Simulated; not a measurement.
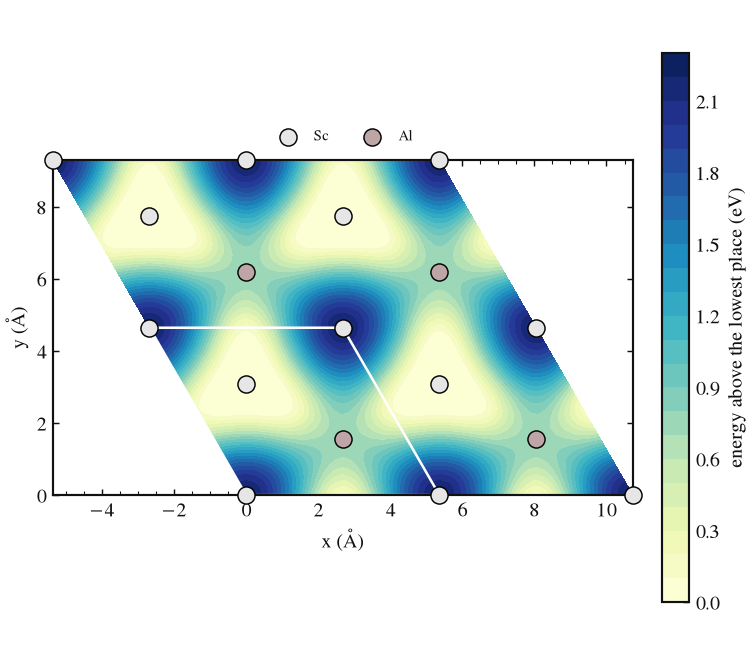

The figure shows the energy of the adatom over the surface cell, seen from above for Ge on a slab of content ScAl₂. The map is interpolated from a 4×4 grid and repeated; circles mark the atoms within 1 Å of the top, the white lines the surface cell, whose origin is the highest atom.

Starting cell:
```
CELL_PARAMETERS angstrom
5.36450 0.00000 0.00000
-2.68230 4.64580 0.00000
0.00000 0.00000 24.11770
ATOMIC_POSITIONS crystal
Al 0.83333 0.16667 0.35244
Al 0.83333 0.66667 0.35244
Al 0.33333 0.16667 0.35244
Sc 0.33333 0.66667 0.42054
Al 0.66667 0.33333 0.44325
Sc 0.00000 0.00000 0.46595
Al 0.49909 0.50091 0.53577
Al 0.49909 0.99819 0.53577
Al 0.00181 0.50091 0.53577
Sc 0.00000 0.00000 0.59871
Al 0.33333 0.66667 0.63501
Sc 0.66667 0.33333 0.64017
```

Computed with an electronic-structure code: energy and height of an adatom over a grid of places on the top face of the given rigid slab, only its height relaxed, places count in fractions of the surface's own cell from its highest atom, energies count from the lowest place, plane waves with PAW datasets, Γ-centred k mesh. Level: PBE, no spin polarisation.

- wave cutoff: 420 eV
- k mesh: 6×6×1
- occupations: Gaussian
- smearing width: 0.1 eV
- boundary: dipole corrected
- surface cell: (1, 1)

Where does the adatom sit lowest, and where highest?

The lowest grid place is (0.25, 0.5) in fractions of the surface cell, with the adatom 1.49 Å high, and (0.25, 0.75) is as low within 0.02 eV, and (0.5, 0.75) is as low within 0.02 eV; the highest is (0, 0), 2.20 eV above it, at a height of 2.64 Å.

What adsorption energy does the calculation give at the best place?

The adsorption energy at the lowest place is −3.85 eV, counted from the clean slab and the free adsorbate.

Limits of the calculation: no spin polarisation, a magnetic state may lie lower; xc potential rough in thin density.

Timing: 6 timed runs behind this (PBE relaxation; inputs of 12 to 13 atoms) needed 22 s to 4.7 min of wall time each (median 1.7 min), on 2 threads of Intel Xeon 6975P-C (Granite Rapids) or Intel Xeon Platinum 8259CL (Skylake/Cascade Lake). Launch command: `dft run input.yaml --threads 2 --pin off --max-ram 5120MiB --backend cpu --events-out ev --progress --plain --runs-dir out`. The hosts were shared with other jobs. The program was a development build.
